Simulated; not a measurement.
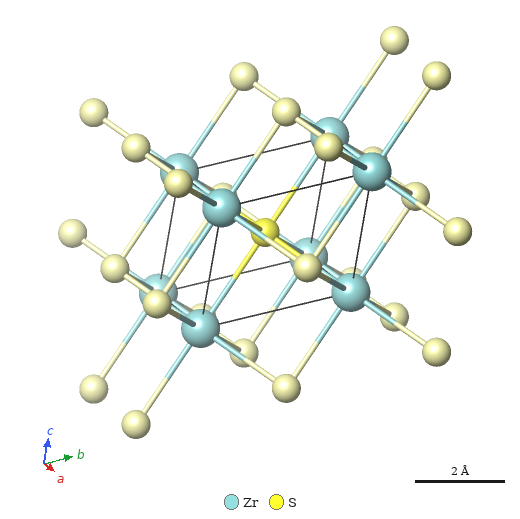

We look at a ball-and-stick model of the crystal slightly off an axis. Lines trace the edges of the simulation cell. Periodic images bonded to atoms of the box are shown as well, in fainter colours.

```yaml
crystal:
  lattice:
    - [0.00000, 2.61426, 2.61426]
    - [2.61426, 0.00000, 2.61426]
    - [2.61426, 2.61426, 0.00000]
  atoms:
    - { symbol: Zr, position: [0.00000, 0.00000, 0.00000] }
    - { symbol: S, position: [0.50000, 0.50000, 0.50000] }
```

Electronic-structure method: DFT PBE, scalar-relativistic, plane waves, PAW. Parameters: a kinetic-energy cutoff of 420 eV, k-points on a 14×14×14 grid, Gaussian smearing of 0.1 eV, no spin polarisation.

**List the Bader charges.**

Zr +1.59 e; S -1.59 e.

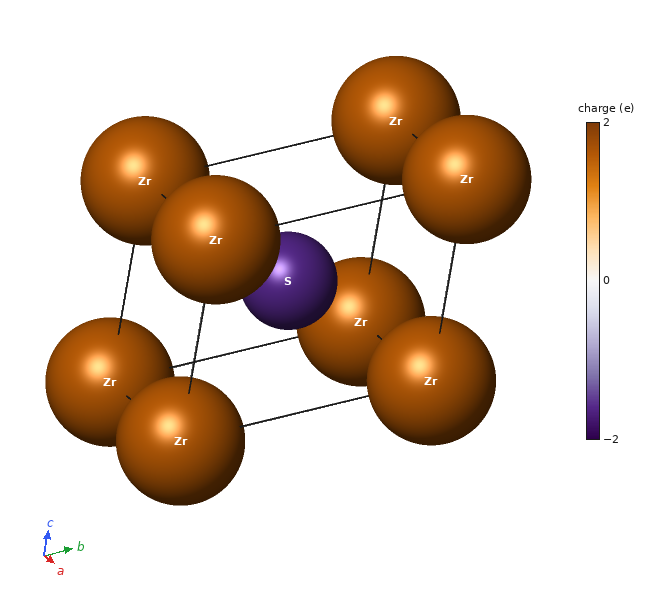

The atoms coloured by those charges.

Starting structure: a structure as deposited in the Crystallography Open Database. Earlier steps of the study may have refined or changed the cell and positions. An electronic-structure calculation with the program was run on it.

A run of the PBE single point behind this (2 atoms in its input) needed 19 s of wall time on one thread of Arm Neoverse V1. Launch command: `dft run input.yaml --threads 1 --pin off --max-ram 2560MiB --backend cpu --events-out ev --progress --plain --runs-dir out`. The host was shared, and the program was a development build.
